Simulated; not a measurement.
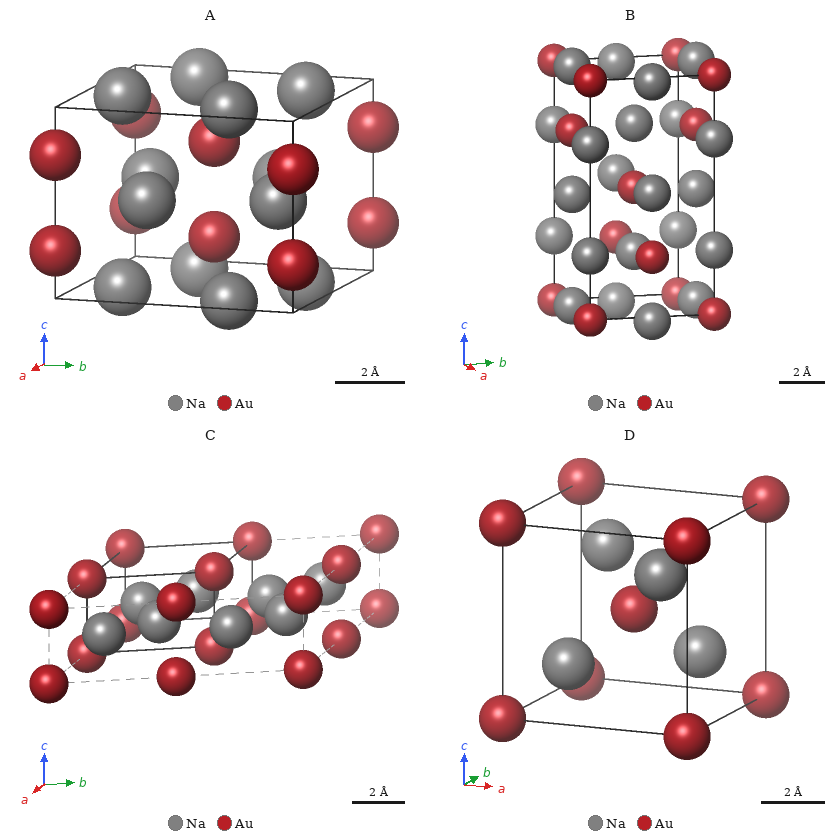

Four structures of Na₂Au, each relaxed to rest (conventional cells in solid outline, small ones repeated, each panel with its own scale). Method: DFT PBE, scalar-relativistic, plane waves, PAW, without spin polarisation.

**Give the type and space group of each panel.**

A: 12 atoms a cell on a body-centred tetragonal lattice, I4/mcm; B: 12 atoms a cell on a body-centred tetragonal lattice, I4_1/amd; C: AlB₂ type, P6/mmm; D: cuprite (Cu₂O) type, Pn-3m.

**Which of these is lowest in energy, and how far above it do the others lie?**

A, then C (+87 meV/atom), B (+146 meV/atom) and D (+371 meV/atom), energies at zero smearing.

**Collect the results in a table.**

| panel | structure | E − E(lowest) (meV/atom) | volume (Å³/atom) | gap (eV) |
| --- | --- | --- | --- | --- |
| A | I4/mcm | 0 | 25.8 | metal |
| C | P6/mmm | 87 | 22.1 | metal |
| B | I4_1/amd | 146 | 31.2 | metal |
| D | Pn-3m | 371 | 44.5 | metal |

Some of these may be structure types tried for this composition rather than known phases, and the most stable form need not be among them. Gaps are taken on the k-mesh, the band path or extra points of each run.

Cost: 4 timed runs behind this (PBE cell relaxation; inputs of 3 to 6 atoms) needed 35 s to 2.3 min of wall time each, on one thread of various AMD EPYC and Intel Xeon processors. Launch command: `dft run input.yaml --threads 1 --pin off --max-ram 2560MiB --backend cpu --events-out ev --progress --plain --runs-dir out`. The hosts were shared, so the times are rough. The program was a development build.
